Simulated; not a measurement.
The coordinates of a crystal:

```
CELL_PARAMETERS angstrom
3.10565 0.00000 0.00000
-1.55283 2.68957 0.00000
0.00000 0.00000 12.57028
ATOMIC_POSITIONS crystal
Ag 0.33333 0.66667 0.25000
Ag 0.66667 0.33333 0.75000
Rh 0.00000 0.00000 0.50000
Rh 0.00000 0.00000 0.00000
O 0.33333 0.66667 0.08010
O 0.33333 0.66667 0.41990
O 0.66667 0.33333 0.58010
O 0.66667 0.33333 0.91990
```

Summarise the structure in words.

Formula: AgRhO₂. It belongs to space group P6_3/mmc (No. 194) and has a primitive hexagonal lattice. Type of structure: delafossite (2H) type. One cell contains 2 Ag, 2 Rh, 4 O, 8 atoms in all. The Ag atoms are each bonded to two O in a linear arrangement at 2.14 Å. The coordination shell of Rh holds six O in a distorted octahedral arrangement at 2.06 Å. O is linked to three Rh and one Ag in a distorted tetrahedral arrangement (2.06 Å to Rh, 2.14 Å to Ag). Some metal-metal contacts may not be counted. The bonds build a three-dimensional framework.

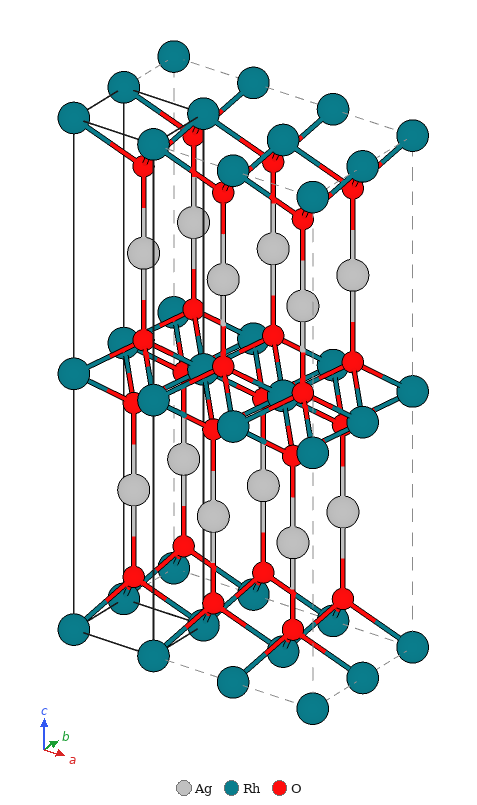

Structure drawing (ball-and-stick), viewed slightly off an axis. A 3×2×1 array of cells is drawn; the conventional unit cell has the solid edges.

Its origin is a structure listed in the Materials Project. The geometry was optimised with the program, DFT PBE, scalar-relativistic, plane waves, PAW.

Cost: the PBE cell relaxation behind this (8 atoms in its input) took 1.7 min of wall time on one thread of Arm Neoverse V2, with a peak memory of 0.56 GiB. The command was `dft run input.yaml --threads 1 --pin off --max-ram 2560MiB --backend cpu --events-out ev --progress --plain --runs-dir out`. The host was shared, and the program was a development build.
